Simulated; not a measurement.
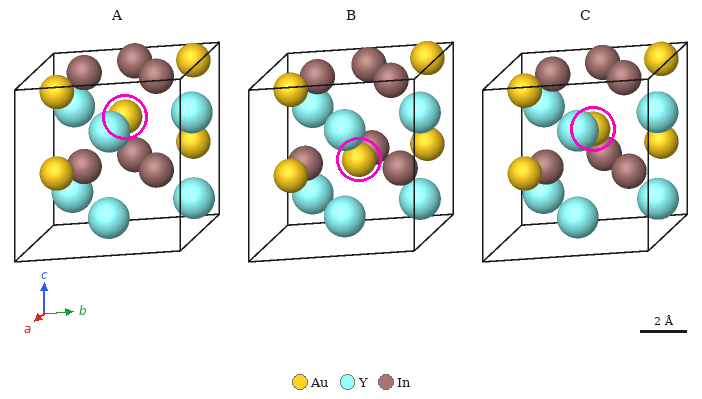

3 geometries from a converged minimum-energy path of a defect cell of composition Y6In6Au5 with an Au vacancy (17 atoms in the cell), shuffled. A spheres-only model of the reduced simulation cell (origin moved), seen slightly off an axis. The moving atom is ringed, with any periodic copies. Lengths and directions refer to the drawn axes.

Theory: DFT, PAW plane waves, PBE. Settings: plane-wave cutoff 420 eV; k-point mesh 2 × 2 × 2; Gaussian smearing 0.1 eV; 5 movable images; climbing image; force threshold 0.1 eV/Å; iteration limit 40.

One of them is the converged climbing image. Which?

Answer. B. In order along the path, whose images run from 0 to 6: A (image 0, 0.00 eV), C (image 1, +0.86 eV), B (image 3, +3.43 eV). It is a vacancy jump: a nearby atom moves into the empty site and leaves its own site empty. An Au atom travels furthest, 3.87 Å from end to end, along −c, on a straight line. At the highest image its nearest neighbour (In) is 2.47 Å away, against 2.83 Å at the start, and the surrounding atoms stand up to 0.59 Å off the mean of their end positions.

Limits of the set-up: the k-point mesh may be coarse for a cell with partly filled bands; the periodic images lie only 7.6 Å apart, so the values are limited by the cell's size.

Timing: the run behind this (17 atoms in its input) took 7.1 min on 4 threads of Arm Neoverse V1, with a peak memory of 2.9 GiB. Launch command: `dft run input.yaml --threads 4 --pin off --max-ram 8192MiB --backend cpu --events-out ev --progress --plain --runs-dir out`. The host was shared with other jobs. The program was a development build.
